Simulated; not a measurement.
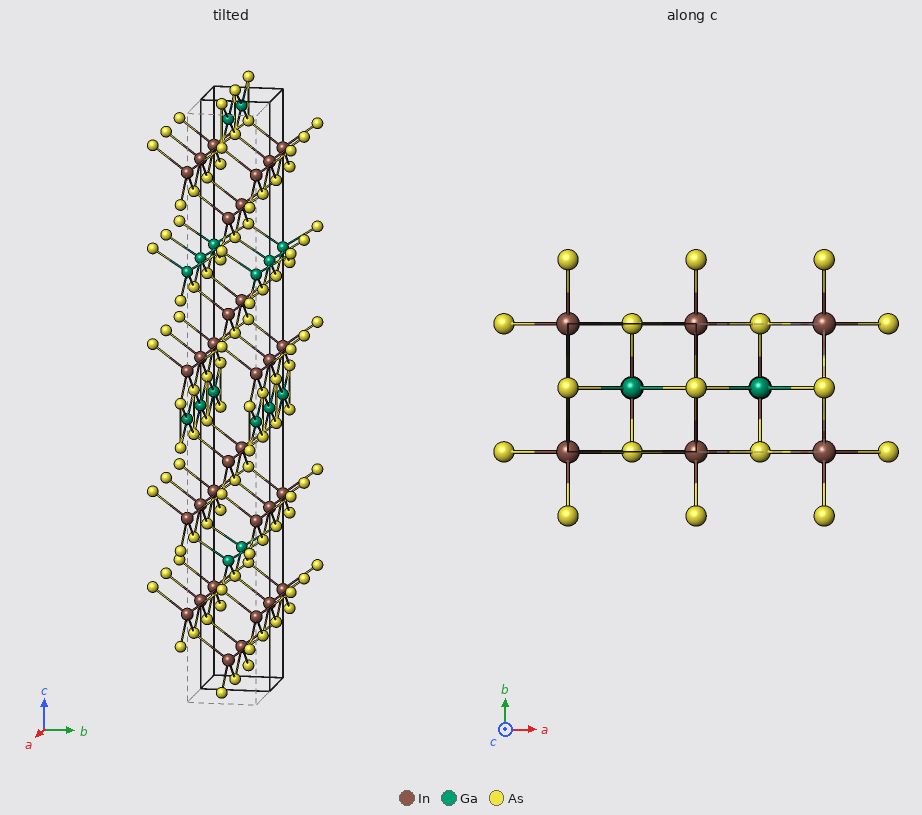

The image is a ball-and-stick drawing of a crystal, viewed slightly off an axis and along the c axis. The picture spans 2×1×1 cells, one conventional unit cell being drawn with solid lines. Some atoms of the next cells are drawn as well. Cell: a = 4.206 Å, b = 4.206 Å, c = 35.964 Å, α = 90.00°, β = 90.00°, γ = 90.00°.

The stoichiometry is In2GaAs3. The symmetry is that of Imm2 (No. 44), on a body-centred orthorhombic lattice. Content of the cell: 8 In, 4 Ga, 12 As (Z = 4). Each In atom has four As in a tetrahedral arrangement at about 2.6 Å around it. Each Ga has four As at about 2.5 Å. The coordination, counted out to bonding distance, is As 4 to 5 (mean 4.3). The bonds build a three-dimensional framework.

The initial geometry was a structure listed in the Materials Project. The cell was then strained or its atoms displaced on purpose. It went into a calculation with the program.

At this level of theory the run's own cell isn't at rest (force components up to 0.9 eV/Å), so its distances can differ from those at equilibrium, the more so the softer the solid.

Run time: the r2SCAN single point behind this (12 atoms in its input) needed 80 s (wall time) on 2 threads of AMD EPYC 9R45 (Zen 5), with a peak memory of 2.4 GiB. Command: `dft run input.yaml --threads 2 --pin off --max-ram 5120MiB --backend cpu --events-out ev --progress --plain --runs-dir out`. The host was shared, so the time is rough. The program was a development build.
